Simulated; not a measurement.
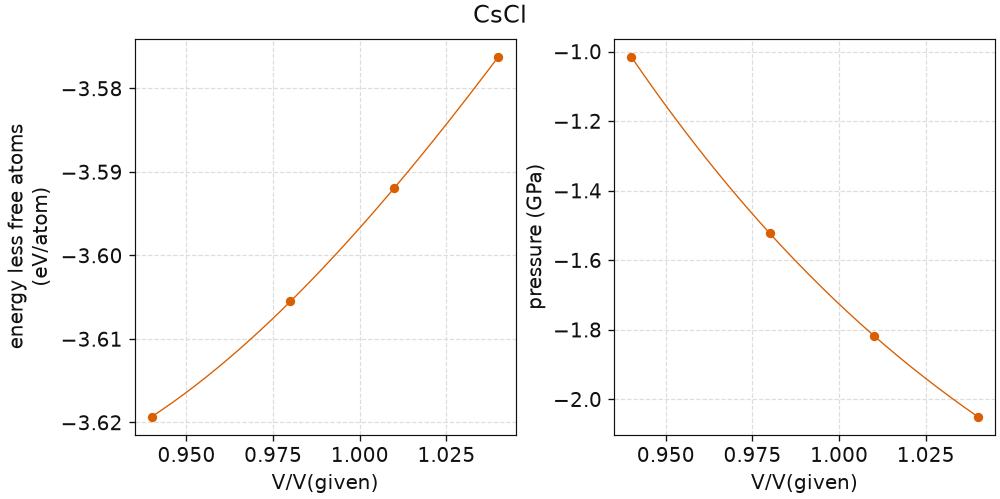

Plotted: energy less free atoms and pressure against V/V(given) for CsCl, space group Fm-3m (No. 225).

Structure:
```xyz
2
Lattice="0.0000 3.5100 3.5100 3.5100 0.0000 3.5100 3.5100 3.5100 0.0000" Properties=species:S:1:pos:R:3 pbc="T T T"
Cs    0.0000    0.0000    0.0000
Cl    3.5100    3.5100    3.5100
```

Computed with an electronic-structure code: periodic Kohn-Sham DFT of a crystal at fixed atoms, scaled to the stated factor times the given cell; pressure positive in compression, energy less spherical unpolarised free atoms. Level: LDA.

method all-electron LAPW; relativity scalar; k mesh 6×6×6; occupations Fermi–Dirac; smearing width 0.02 eV; basis error target 0.5 (meV/atom); nucleus Gaussian.

V(given) is 43.24 Å³/atom.

How does the energy less free atoms vary with V/V(given)?

It rises from −3.6193 eV/atom at V/V(given) 0.94 to −3.5762 eV/atom at 1.04.

How does the pressure vary with V/V(given)?

It falls from −1.015 GPa at V/V(given) 0.94 to −2.050 GPa at 1.04.

Keep in mind: no spin-orbit coupling on heavy atoms; the volumes run don't bracket the minimum of the energy, so any equilibrium value is extrapolated.

The computed values:

```json
{"V/V(given)": "0.94", "energy less free atoms (eV/atom)": "-3.6193", "pressure (GPa)": "-1.015"}
{"V/V(given)": "0.98", "energy less free atoms (eV/atom)": "-3.6055", "pressure (GPa)": "-1.523"}
{"V/V(given)": "1.01", "energy less free atoms (eV/atom)": "-3.5919", "pressure (GPa)": "-1.817"}
{"V/V(given)": "1.04", "energy less free atoms (eV/atom)": "-3.5762", "pressure (GPa)": "-2.050"}
```

Time and hardware: 4 timed runs behind this (inputs of 2 atoms) needed 4 to 4.1 s of wall time each, on one thread of Intel Xeon Platinum 8488C (Sapphire Rapids). Launch command: `dft run input.yaml --threads 1 --pin off --max-ram 3072MiB --backend cpu --events-out ev --progress --plain --runs-dir out`. The hosts were shared with other jobs. The program was a development build.
